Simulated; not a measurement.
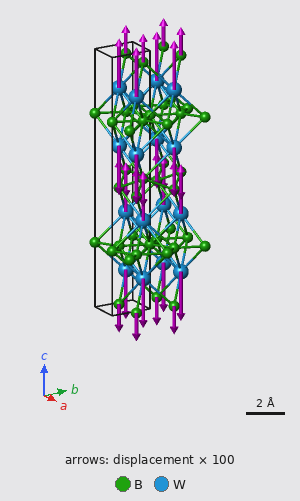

This is a relaxation of a crystal of B₂W (set up in P6_3/mmc). The starting structure is drawn; purple arrows show the displacements (the part carried along by the change of the cell is left out), magnified 100 times.

The picture is a ball-and-stick view of the cell of the calculation, repeated 2 × 2 × 1 with one cell outlined, seen slightly off an axis.

The start goes back to a measured structure.

Method: DFT, PAW plane waves, r2SCAN.

Input
```yaml
crystal:
  lattice:
    - [3.00791009, 0.0, 0.0]
    - [-1.50395504, 2.60492616, 0.0]
    - [0.0, 0.0, 13.99442999]
  atoms:
    - { symbol: B, position: [0.3333, 0.6667, 0.9757] }
    - { symbol: B, position: [0.6666, 0.3333, 0.4757] }
    - { symbol: B, position: [0.3333, 0.6667, 0.5243] }
    - { symbol: B, position: [0.6667, 0.3334, 0.0243] }
    - { symbol: B, position: [0.3333, 0.6667, 0.75] }
    - { symbol: B, position: [0.6666, 0.3333, 0.25] }
    - { symbol: B, position: [0.0, 0.0, 0.25] }
    - { symbol: B, position: [0.0, 0.0, 0.75] }
    - { symbol: W, position: [0.3333, 0.6667, 0.13759] }
    - { symbol: W, position: [0.6666, 0.3333, 0.63759] }
    - { symbol: W, position: [0.3333, 0.6667, 0.36241] }
    - { symbol: W, position: [0.6667, 0.3334, 0.86241] }
  symmetry: { tolerance: 0.0003 }
kpoints:
  mp_grid: { grid: [11, 11, 2], shift: [0, 0, 0] }
magnetization:
  spin_polarized: false
scf:
  occupations: { method: fermi_dirac }
  lower_state_search: "off"
hamiltonian:
  pseudopotentials: { kind: paw }
  xc: r2scan
basis:
  ecutwfc: 500
  fft_grid_basis: typed
relax:
  max_steps: 80
  cell: { p_target: 0.0 }
  f_tol: 0.03
output:
  forces: true
  stress: true
  eigenvalues: true
  bader: true
  populations: true
  elf: true
  write_potential: true
  volumetric_format: npy
  dos:
    e_range: [-12, 8]
    de: 0.05
    projected: { site_lists: { B: [B], W: [W] } }
checkpoint:
  read: saved_state
```

Launched with:
```bash
dft run input.yaml --threads 2 --pin off --max-ram 2560MiB --backend cpu --events-out ev --progress --plain --runs-dir out
```

Which element moves most?

Answer. Tungsten: up to 0.027 Å, against 0.015 Å for boron.

What happened in the run?

Answer. The largest moves relative to the cell, 0.027 Å, are those of W9, W10, W11 and W12. W10 goes along −c. Largest moves by element: W 0.027 Å, B 0.015 Å. The drawn cell changes at constant volume: a = b 3.008 → 3.012 Å (+0.1 %), c 13.994 → 13.955 Å (−0.3 %). Among the contacts that change: B1–W9 2.266 → 2.217 Å, W10–W12 3.146 → 3.191 Å, B5–W10 2.343 → 2.360 Å, B1–B4 1.865 → 1.855 Å. The space group stays P6_3/mmc (No. 194). Over 4 accepted moves (5 points after the start) the energy falls by 5.3 meV per atom. The largest force component goes from 0.84 to 0.0044 eV/Å. The pressure goes from −0.29 to 0.00 GPa. The SCF was repeated once at an unchanged geometry on a basis and grid sized afresh for the cell, which shifted the energy by less than 0.05 meV per atom at most. The run took 4.6 min on 2 threads of Arm Neoverse N1 (shared host), peak memory 0.75 GiB.
